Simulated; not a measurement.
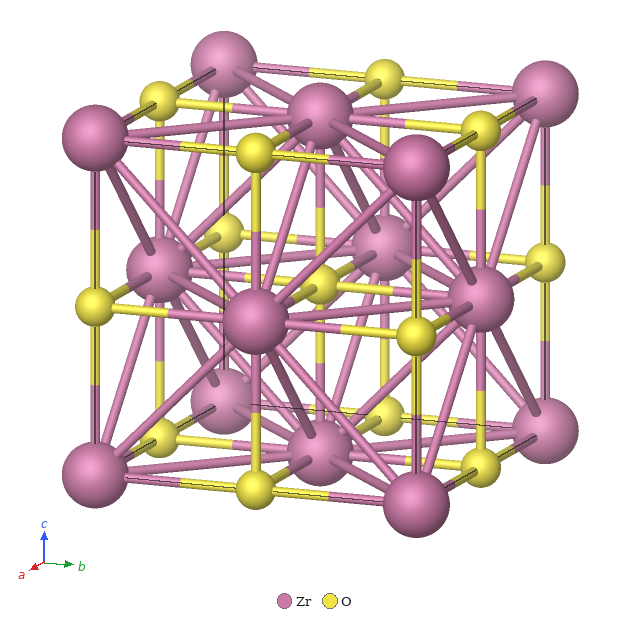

An orthographic ball-and-stick view of the structure, slightly off an axis. Atoms at the boundary of the conventional unit cell (the box) are drawn once for each face, edge or corner they touch.

ZrO, space group Fm-3m (No. 225), a = 4.55 Å, b = 4.55 Å, c = 4.55 Å, α = 90.00°, β = 90.00°, γ = 90.00°.

The numbers come from DFT PBE, scalar-relativistic, plane waves, PAW, using a basis cut at 420 eV, k-points about 0.15 Å⁻¹ apart, Gaussian smearing of 0.1 eV, no spin polarisation.

What is the band gap, if any?

Answer. No gap: in this calculation bands cross the Fermi level.

What pressure does the calculation give for this cell?

Answer. The computed pressure is 6.6 GPa (compressed: it would expand).

Origin of the cell: a structure as deposited in the Crystallography Open Database. The cell was then strained or its atoms displaced on purpose. It was run through an electronic-structure code as a DFT input.

At this level of theory the cell isn't at rest (compressed, at 7 GPa), so its distances can differ from those at equilibrium, the more so the softer the solid.

The PBE single point behind this (2 atoms in its input) took 6.9 s of wall time on one thread (processor not recorded). Command: `dft run input.yaml --threads 1 --pin off --max-ram 1331MiB --backend cpu --events-out ev --progress --plain --runs-dir out`. The program was a development build.
